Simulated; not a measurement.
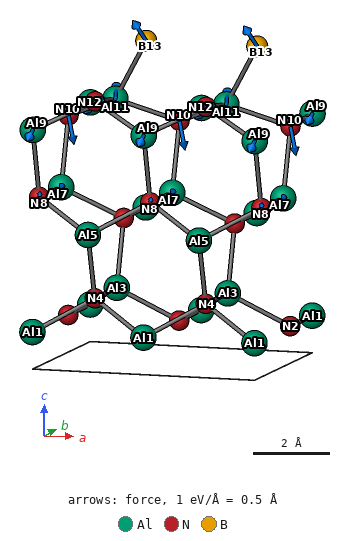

Starting geometry of a slab of composition Al₆BN₆ (cut from the P6_3mc phase) with the computed forces as blue arrows. A ball-and-stick model of the 2 × 1 repeat of the cell, outlined in the plane, without the vacuum, seen slightly off an axis.

Case: B put at a hollow Al-N-Al site. The slab is the (1 0 0) face of AlN with B on it. 6 atoms are held fixed.

The calculation used DFT r2SCAN, scalar-relativistic, plane waves, PAW. Settings: plane-wave cutoff 500 eV; k-point mesh 9 × 6 × 1; occupations gaussian; smearing width 0.05 eV; collinear spin; dipole correction; atoms relaxed in a fixed cell; force threshold 0.03 eV/Å; at most 70 steps.

Is this structure relaxed? If not, where do the atoms go?

Answer. It isn't relaxed: the largest force vector, on an Al atom, is 2.47 eV/Å. The final displacements follow the starting forces only in part (cosine between the two patterns 0.49). The largest move is that of the B atom, 1.27 Å at 74° to the normal (−c side). Largest moves by element: B 1.27 Å, Al 0.76 Å, N 0.63 Å. The cell doesn't change. Among the contacts that change: Al–N 3.235 → 2.009 Å, Al–N 1.760 → 2.973 Å, B–N 2.192 → 1.415 Å, Al–N 1.969 → 1.859 Å. New near contacts form, among them: Al–N (3.23 → 2.01 Å), B–N (2.19 → 1.41 Å). Near contacts open, among them: Al–N (1.76 → 2.97 Å). Bond angles that change, for instance: N–Al–B 144.5° → 106.8°, Al–N–Al 113.2° → 91.2°, Al–N–Al 101.2° → 121.4°. Over 16 accepted moves (17 points after the start) the energy falls by 2.761 eV per cell of the calculation. The largest force component left free by the constraints goes from 2.3 to 0.016 eV/Å. 1 step only repeated the SCF at the same geometry. The run may lie on a higher electronic state than the lowest, so the end point isn't shown to be the ground-state structure. Cost: 37 min on 2 threads of Intel(R) Xeon(R) Platinum 8488C (Sapphire Rapids), on a shared host, peak memory 2.8 GiB.

Limits of the set-up: the periodic images lie only 3.1 Å apart, so the values are limited by the cell's size.
